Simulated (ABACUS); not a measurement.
## Energy of SiO$_{2}$ along an even scaling of the cell

System: SiO$_{2}$ (Ama2, 12 atoms in the cell).
Method: Kohn-Sham DFT of a periodic cell, PBE, PseudoDojo NC SR 0.4.1 PBE standard, no spin polarisation (ABACUS 3.10.1).

The 7 runs differ only in the geometry, by an even scaling of the cell at fixed fractional positions. The structure derives from a Materials Project entry.

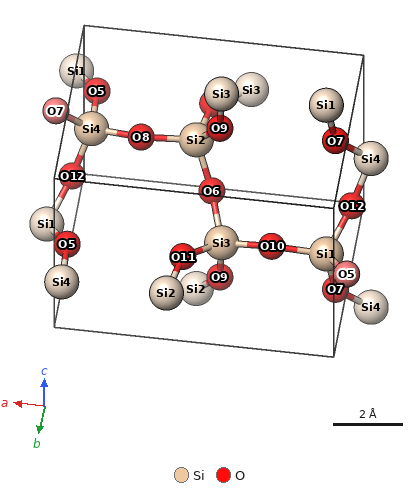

Figure 1. The structure of run 4 (ball-and-stick view of the cell of the calculation, seen at an oblique angle; neighbours outside the cell are drawn fainter; atoms are numbered from 1 in the order of the input).

## The input of run 4
```
INPUT_PARAMETERS
suffix              SiO2
calculation         scf
basis_type          lcao
pseudo_dir          ./
orbital_dir         ./
symmetry            1
dft_functional      pbe
ecutwfc             100
pseudo_rcut         7
nspin               1
nbands              39
ks_solver           genelpa
smearing_method     fd
smearing_sigma      0.00367493
scf_thr             1e-07
scf_nmax            100
mixing_type         broyden
mixing_beta         0.7
cal_force           1
cal_stress          1
out_mul             1
out_chg             1
out_pot             2
out_elf             1
```

## File STRU of run 4
```
ATOMIC_SPECIES
Si 28.0850 Si.upf
O 15.9990 O.upf

NUMERICAL_ORBITAL
Si_confined-atom_7au_2s2p1d.orb
O_confined-atom_6au_2s2p1d.orb

LATTICE_CONSTANT
1.8897261246

LATTICE_VECTORS
8.2770600300 0.0000000000 0.0000000000
0.0000000000 4.4043379700 2.4810154021
0.0000000000 -4.4043379700 2.4810154021

ATOMIC_POSITIONS
Direct

Si
0.0
4
0.0626709400 0.6597634300 0.3313265200 1 1 1
0.5626709400 0.3313265200 0.6597634300 1 1 1
0.4373290600 0.6597634300 0.3313265200 1 1 1
0.9373290600 0.3313265200 0.6597634300 1 1 1

O
0.0
8
0.9566802700 0.9680721200 0.5346744700 1 1 1
0.5000000000 0.3965832200 0.3965832200 1 1 1
0.0433197300 0.5346744700 0.9680721200 1 1 1
0.7500000000 0.4263874800 0.7387680100 1 1 1
0.4566802700 0.5346744700 0.9680721200 1 1 1
0.2500000000 0.7387680100 0.4263874800 1 1 1
0.5433197300 0.9680721200 0.5346744700 1 1 1
0.0000000000 0.3965832200 0.3965832200 1 1 1
```

## File KPT of run 4
```
K_POINTS
0
Gamma
4 6 6 0 0 0
```

Command:
```bash
OMP_NUM_THREADS=1 mpirun -np 4 abacus > log
```

Run 2 differs from it as follows:
```diff
-out_chg             1
-out_pot             2
-out_elf             1
-8.2770600300 0.0000000000 0.0000000000
-0.0000000000 4.4043379700 2.4810154021
-0.0000000000 -4.4043379700 2.4810154021
+8.1651941544 0.0000000000 0.0000000000
+0.0000000000 4.3448125924 2.4474840565
+0.0000000000 -4.3448125924 2.4474840565
```

## Results, with one run withheld

| run | volume per atom (Å³) | free energy per atom, from the lowest run given (meV) | pressure (GPa) | gap on the mesh (eV) |
| --- | --- | --- | --- | --- |
| 1 | 14.170 | 92.85 | 19.78 | 7.09 |
| 2 | 14.471 | ? | ? | ? |
| 3 | 14.773 | 34.79 | 11.35 | 6.86 |
| 4 | 15.074 | 16.92 | 7.71 | 6.73 |
| 5 | 15.376 | 5.56 | 4.42 | 6.58 |
| 6 | 15.677 | 0.10 | 1.43 | 6.42 |
| 7 | 15.979 | 0.00 | −1.28 | 6.25 |

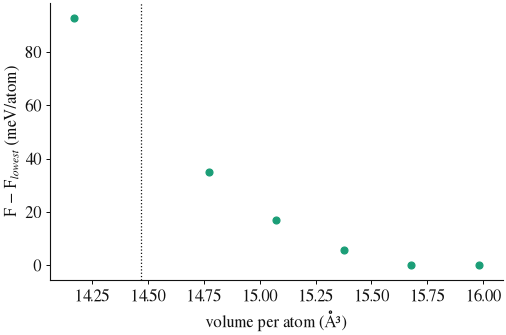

Figure 2. Free energy per atom of the runs given; the dotted line marks run 2.

What should run 2 give?

A cubic polynomial in V^(−2/3) (the Birch–Murnaghan form), fitted to the 6 runs given, misses them by at most 0.01 meV per atom. With x = V^(−2/3) − 0.16329 Å⁻², it reads F = 13.259 + 5906.2 x + 6.3062e+05 x² + 1.8763e+05 x³ (meV per atom). At run 2 it gives 59.89 meV per atom, and the run itself gives 59.86. The slope of the fit gives a pressure −dF/dV of 15.37 GPa there, and the run prints 15.36 GPa. The fit has its minimum at 15.833 Å³ per atom, where V d²F/dV² gives 142 GPa. Cell shape and fractional positions are held, so this is the stiffness under even scaling; the relaxed bulk modulus wasn't computed. The gap on the mesh goes, without turning, from 7.09 eV in run 1 to 6.25 eV in run 7; run 2 has 6.98 eV. These are gaps of this functional on this mesh, which can miss the band edges; they aren't the measured gap.

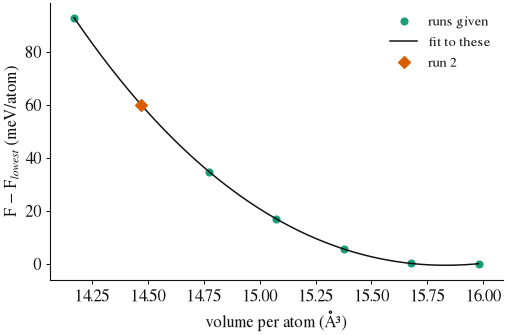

Figure 3. The fit and the withheld run.

## Some lines of the output (run 2)
```
[...]
 E_Fermi        0.3229863882         4.3944552560
 E_Fermi        0.3225170957         4.3880702040
 E_Fermi        0.3227943024         4.3918417940
 E_Fermi        0.3231176194         4.3962407483
 E_Fermi        0.3231226055         4.3963085868
 E_Fermi        0.3231180626         4.3962467787
 E_Fermi        0.3231183225         4.3962503143
 E_Fermi        0.3231183591         4.3962508128
 E_KS(sigma->0) -299.2035550693      -4070.8732107997
 E_Fermi        0.3231183479         4.3962506602
 final etot is -4070.8732108 eV
 EFERMI = 4.3962506602 eV
 TOTAL-PRESSURE: 153.587031 KBAR
 !FINAL_ETOT_IS -4070.8732107997261664 eV
```

Notes: Points of doubt noted for this run: home made orbitals.

Wall times with 12 atoms in the input: PBE equation of state (6 runs), 13 to 19 s each; PBE single point, 19 s. They ran on 4 MPI ranks of Intel Xeon 6975P-C (Granite Rapids). This isn't a like-for-like benchmark. The hosts were shared with other jobs.
